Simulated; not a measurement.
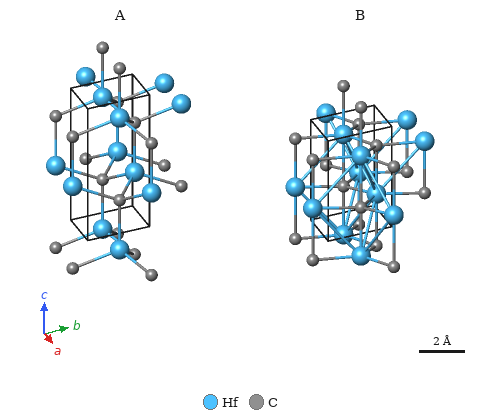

Two geometries of a crystal of HfC (a generated structure, set up in P6_3mc) (coarse preliminary run), drawn at one scale. One is the start of a relaxation, the other its converged end. Style: ball-and-stick. Shown: the cell of the calculation, repeated 2 × 1 × 1 with one cell outlined, slightly off an axis.

All numbers below come from DFT r2SCAN, scalar-relativistic, plane waves, PAW. (plane-wave cutoff 500 eV; k-point mesh 6 × 6 × 4; occupations gaussian; smearing width 0.1 eV; no spin polarisation; cell and atoms relaxed; force threshold 0.05 eV/Å; at most 60 steps)

Which of the two is the end point?

Answer. Structure B is the relaxed one. Case: Si → Hf on all its sites, cell and atoms relaxed. The energy falls by 435 meV per atom in 8 accepted moves (11 points after the start). Largest force component: 0.33 eV/Å at the start, 0.00061 eV/Å at the end. The pressure goes from −19.43 to 0.02 GPa. The line search rejected the trial steps at points 6, 8 of the run, counted from 0. The SCF was repeated once at an unchanged geometry on a basis and grid sized afresh for the cell, which shifted the energy by 0.5 meV per atom at most. The largest moves relative to the cell, 0.25 Å, are those of Hf and C atoms. Largest moves by element: Hf 0.25 Å, C 0.25 Å. The drawn cell changes as follows: a = b 3.723 → 3.832 Å (+2.9 %), c 6.112 → 4.650 Å (−23.9 %); the volume changes by −19.4 %. Some distances before and after: C–Hf 3.815 → 2.404 Å, Hf–Hf 3.736 → 3.209 Å, C–Hf 2.280 → 2.214 Å, C–Hf 2.297 → 2.246 Å. New near contacts form: C–Hf (3.82 → 2.40 Å). Bond angles that change, for instance: Hf–C–Hf 109.5° → 92.0°, C–Hf–C 109.5° → 92.0°, Hf–C–Hf 109.5° → 119.9°. The space group stays P6_3mc (No. 186).

Cost: the r2SCAN cell relaxation behind this (4 atoms in its input) took 2.5 min (wall time) on one thread of virtual AMD Turin (Zen 5), with a peak memory of 0.57 GiB. The command was `dft run input.yaml --threads 1 --pin off --max-ram 2560MiB --backend cpu --events-out ev --progress --plain --runs-dir out`. The host was shared with other jobs. The program was a development build.
